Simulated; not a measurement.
## What a change does: single-point calculation on C

System: C (P2₁/m, 4 atoms in the cell).
Method of run A: DFT PBEsol+D3(BJ), scalar-relativistic, plane waves, PAW, PAW set soft_1, no spin polarisation.

The structure derives from an entry of the Crystallography Open Database. Text and figures count atoms from 1; the logs count them from 0 in places.

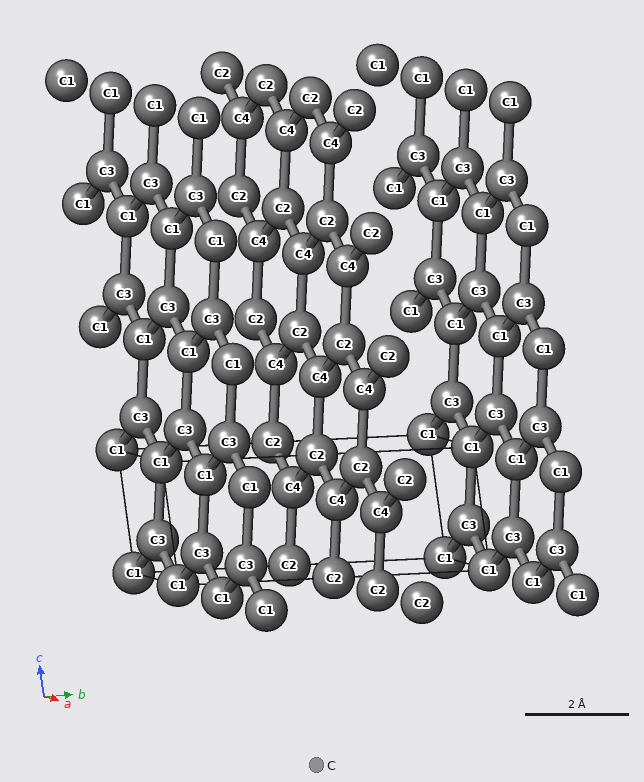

Figure 1. The structure (ball-and-stick view of the cell of the calculation, set on other vectors, repeated 3 × 1 × 4, seen slightly off an axis; atoms are numbered from 1 in the order of the input). An atom can appear more than once, as a periodic image. Near neighbours in the periodic cell (some may lie outside the picture): C has 3 C at 1.28 to 1.56 Å.

The input, run A:
```yaml
crystal:
  lattice:
    - [2.4580081303, -0.2765259146, 0.0]
    - [-1.4684825321, 2.2669604409, 0.0]
    - [0.0, 0.0, 6.5800567393]
  atoms:
    - { symbol: C, position: [0.0, 0.0, 0.0025] }
    - { symbol: C, position: [0.0, 0.0, 0.5025] }
    - { symbol: C, position: [0.3333333333, 0.6666666667, 0.0025] }
    - { symbol: C, position: [0.6666666667, 0.3333333333, 0.5025] }
basis:
  ecutwfc: 520.0
kpoints:
  mp_grid: { grid: [18, 18, 6] }
hamiltonian:
  xc: pbesol
  pseudopotentials: { kind: paw, paw: { folder: soft_1 } }
  dispersion: d3bj
scf:
  occupations: { method: gaussian, width: 0.15 }
output:
  forces: true
  stress: true
  eigenvalues: true
```

Command:
```bash
dft run input.yaml --threads 2 --pin off --max-ram 4096MiB --backend cpu --events-out ev --progress --plain --runs-dir out
```

Hardware: 2 threads of Intel Xeon (Granite Rapids), 32 GiB of memory available, shared host.

Output, shortened to warnings, some set-up lines, iterations and results (run A):
```
Warning: [file] the record states the generating functional pbe (its physics header spells it `PBE`), which answers neither for hamiltonian.xc's functional nor for the pbesol family's — results may be inconsistent (PPs are generated against a specific XC)
Basis set: ecut = 520 eV, 905 PW (Γ), exchange–correlation on 40×48×100 points (8 copies of the dense FFT grid, shifted against one another)
Symmetry: 4 space group operations
k-points: 656 of 1944
Initial density: superposition of atomic densities (chi_scale 0.1, normalization cell)
[...]
SCF iter   1: F=—  HF=-987.360750 eV  |F-HF|=—  |Δ(HF+E_count)|=         —  Δρ=1.48e-1  dr2=6.35e0  ethr=3.10e-3  ⟨swp⟩=5.4  Hψ=44901  notcnv=0
SCF iter   2: F=—  HF=-984.827636 eV  |F-HF|=—  |Δ(HF+E_count)|=    2.53e0  Δρ=5.39e-2  dr2=7.06e-1  ethr=3.10e-3  ⟨swp⟩=2.9  Hψ=22307  notcnv=0
SCF iter   3: F=—  HF=-984.559481 eV  |F-HF|=—  |Δ(HF+E_count)|=   2.68e-1  Δρ=6.80e-3  dr2=4.64e-3  ethr=3.10e-3  ⟨swp⟩=2.3  Hψ=18347  notcnv=0
SCF iter   4: F=—  HF=-984.560861 eV  |F-HF|=—  |Δ(HF+E_count)|=   1.38e-3  Δρ=3.83e-4  dr2=3.30e-5  ethr=2.90e-5  ⟨swp⟩=2.4  Hψ=14187  notcnv=0
SCF iter   5: F=—  HF=-984.560886 eV  |F-HF|=—  |Δ(HF+E_count)|=   2.46e-5  Δρ=9.10e-5  dr2=1.06e-6  ethr=2.06e-7  ⟨swp⟩=2.3  Hψ=13297  notcnv=0
SCF iter   6: F=-984.560886 eV  HF=-984.560886 eV  |F-HF|=3.67e-8  |Δ(HF+E_count)|=   8.51e-7  Δρ=1.43e-5  dr2=5.86e-8  ethr=6.25e-10  ⟨swp⟩=7.0  Hψ=47071  notcnv=0
SCF 1 converged in 6 iterations: F = -984.560886 eV  dr2 = 5.86e-8
SCF converged after 6 iterations
Free energy (F): -984.560886 eV
Harris-Foulkes:  -984.560886 eV  (|F-HF|=3.67e-8)
Internal energy: -984.560733 eV  (E = F + TS)
E sigma→0 (E₀):  -984.560810 eV
Entropy (-TS):   -0.000153 eV (-0.038 meV/atom)
Fermi energy:    7.743322 eV
--- Per-component energies (eV) ---
  E_band       = -27.777359
  E_kinetic    = 359.394578
  E_local      = -578.985923  (includes V_loc(G=0)·N_el)
  E_nonlocal   = 95.949766
  E_hartree    = 179.956653
  E_xc         = -187.070920
  E_vxc        = -231.312684  (∫ρ·V_xc dr)
  E_paw        = -385.622854  (= ΣΔE_a)
  E_vpaw       = -32.736237  (= ΣTr[D̂ρ^β])
  E_aug_tail   = 0.000004  (compensation charges beyond the density's cutoff)
  E_ewald      = -467.856694
  E_disp       = -0.409746  (pairwise vdW)
  E_core_change = 0.084402  (= ΣΔE_core)
  E_smearing   = -0.000153  (= −TS)
  E_closure    = -0.000000  (closes the sum)
  Σ components = -984.560886   (vs F -984.560886, Δ=0.00e0)
--- Forces (eV/Å), atoms counted from 1 ---
  atom   1  C      3.30548067     1.52837095     0.00000000
  atom   2  C     -3.30548067    -1.52837095     0.00000000
  atom   3  C     -3.33497453    -1.53558522     0.00000000
  atom   4  C      3.33497453     1.53558522     0.00000000
  max |Σ_I F_I| component: 4.44e-16 eV/Å
--- Stress (GPa, compression-positive) ---
       32.093183     109.112941       0.000000
      109.112954      29.754090       0.000000
        0.000000       0.000000       0.031344
  P = ⅓ Tr σ = 20.6262 GPa (206.262 kbar)
```

Run B used a changed input.

The two runs side by side:

| quantity | run A | run B |
| --- | --- | --- |
| outcome | converged | converged |
| free energy per atom (eV) | −246.1402 | −246.1383 |
| gap on the mesh (eV) | 0.36 | 0.42 |
| pressure (GPa) | 20.63 | 19.18 |
| volume per atom (Å³) | 8.50 | 8.94 |
| largest force (eV/Å) | 3.672 | 3.677 |
| SCF iterations | 6 | 7 |
| irreducible k-points | 656 | 656 |
| plane waves at Γ | 905 | 957 |
| wall time (shared host) | 5.1 s | 6.5 s |

What was changed in the input?

The change (lines with − go, lines with + come):
```diff
-    - [0.0, 0.0, 6.5800567393]
+    - [0.0, 0.0, 6.9255097181]
```

With the same functional and potentials, run B lies 1.9 meV per atom higher. The gap on the mesh goes from 0.36 to 0.42 eV. The pressure goes from 20.63 to 19.18 GPa. The volume per atom goes from 8.50 to 8.94 Å³. The SCF takes 7 iterations against 6. The plane waves at Γ go from 905 to 957.

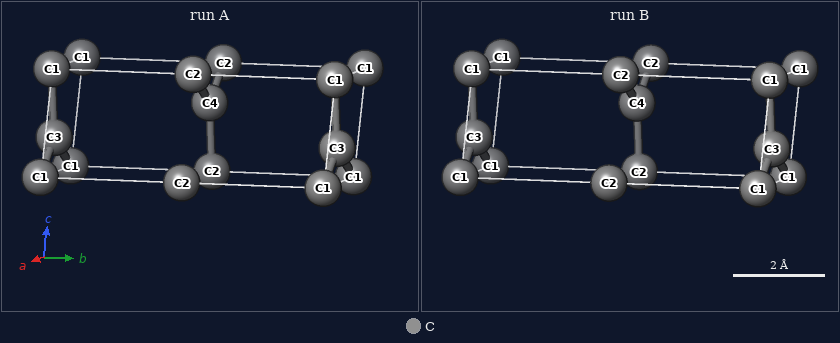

Figure 2. The two input geometries at one scale (ball-and-stick view of the cell of the calculation, set on other vectors, seen slightly off an axis). The atoms keep their places relative to the cell (all moves are under 0.005 Å). The drawn cell changes as follows: a stays at 2.223 Å, b 6.580 → 6.926 Å (+5.2 %), c stays at 2.474 Å; the volume changes by +5.2 %.

Output, shortened to warnings, some set-up lines, iterations and results (run B):
```
Warning: [file] the record states the generating functional pbe (its physics header spells it `PBE`), which answers neither for hamiltonian.xc's functional nor for the pbesol family's — results may be inconsistent (PPs are generated against a specific XC)
Basis set: ecut = 520 eV, 957 PW (Γ), exchange–correlation on 40×48×108 points (8 copies of the dense FFT grid, shifted against one another)
Symmetry: 4 space group operations
k-points: 656 of 1944
Initial density: superposition of atomic densities (chi_scale 0.1, normalization cell)
[...]
SCF iter   1: F=—  HF=-987.399888 eV  |F-HF|=—  |Δ(HF+E_count)|=         —  Δρ=1.45e-1  dr2=6.44e0  ethr=3.10e-3  ⟨swp⟩=5.5  Hψ=45419  notcnv=0
SCF iter   2: F=—  HF=-985.745082 eV  |F-HF|=—  |Δ(HF+E_count)|=    1.65e0  Δρ=8.34e-2  dr2=2.61e0  ethr=3.10e-3  ⟨swp⟩=2.2  Hψ=20261  notcnv=0
SCF iter   3: F=—  HF=-984.544863 eV  |F-HF|=—  |Δ(HF+E_count)|=    1.20e0  Δρ=7.92e-3  dr2=1.13e-2  ethr=3.10e-3  ⟨swp⟩=3.2  Hψ=21398  notcnv=0
SCF iter   4: F=—  HF=-984.553146 eV  |F-HF|=—  |Δ(HF+E_count)|=   8.28e-3  Δρ=1.11e-3  dr2=3.03e-4  ethr=7.09e-5  ⟨swp⟩=2.1  Hψ=14460  notcnv=0
SCF iter   5: F=—  HF=-984.553380 eV  |F-HF|=—  |Δ(HF+E_count)|=   2.34e-4  Δρ=1.52e-4  dr2=8.19e-6  ethr=1.90e-6  ⟨swp⟩=2.4  Hψ=12771  notcnv=0
SCF iter   6: F=—  HF=-984.553383 eV  |F-HF|=—  |Δ(HF+E_count)|=   2.95e-6  Δρ=1.84e-5  dr2=8.61e-8  ethr=6.25e-10  ⟨swp⟩=5.7  Hψ=53704  notcnv=0
SCF iter   7: F=-984.553383 eV  HF=-984.553383 eV  |F-HF|=1.88e-9  |Δ(HF+E_count)|=   2.36e-8  Δρ=4.37e-6  dr2=5.29e-9  ethr=5.38e-10  ⟨swp⟩=2.8  Hψ=31157  notcnv=0
SCF 1 converged in 7 iterations: F = -984.553383 eV  dr2 = 5.29e-9
SCF converged after 7 iterations
Free energy (F): -984.553383 eV
Harris-Foulkes:  -984.553383 eV  (|F-HF|=1.88e-9)
Internal energy: -984.553308 eV  (E = F + TS)
E sigma→0 (E₀):  -984.553345 eV
Entropy (-TS):   -0.000075 eV (-0.019 meV/atom)
Fermi energy:    7.201411 eV
--- Per-component energies (eV) ---
  E_band       = -36.990550
  E_kinetic    = 359.241825
  E_local      = -634.254729  (includes V_loc(G=0)·N_el)
  E_nonlocal   = 95.937642
  E_hartree    = 202.992011
  E_xc         = -186.969441
  E_vxc        = -231.165085  (∫ρ·V_xc dr)
  E_paw        = -385.621260  (= ΣΔE_a)
  E_vpaw       = -32.734345  (= ΣTr[D̂ρ^β])
  E_aug_tail   = 0.000004  (compensation charges beyond the density's cutoff)
  E_ewald      = -435.574293
  E_disp       = -0.389470  (pairwise vdW)
  E_core_change = 0.084402  (= ΣΔE_core)
  E_smearing   = -0.000075  (= −TS)
  E_closure    = 0.000000  (closes the sum)
  Σ components = -984.553383   (vs F -984.553383, Δ=0.00e0)
--- Forces (eV/Å), atoms counted from 1 ---
  atom   1  C      3.32218029     1.53554946     0.00000000
  atom   2  C     -3.32218029    -1.53554946     0.00000000
  atom   3  C     -3.33882328    -1.53918913     0.00000000
  atom   4  C      3.33882328     1.53918913     0.00000000
  max |Σ_I F_I| component: 4.44e-16 eV/Å
--- Stress (GPa, compression-positive) ---
       30.569743     103.704408       0.000000
      103.704421      28.177636      -0.000000
        0.000000      -0.000000      -1.218601
  P = ⅓ Tr σ = 19.1763 GPa (191.763 kbar)
```

For both runs: Warnings: the PAW datasets were made with another functional.
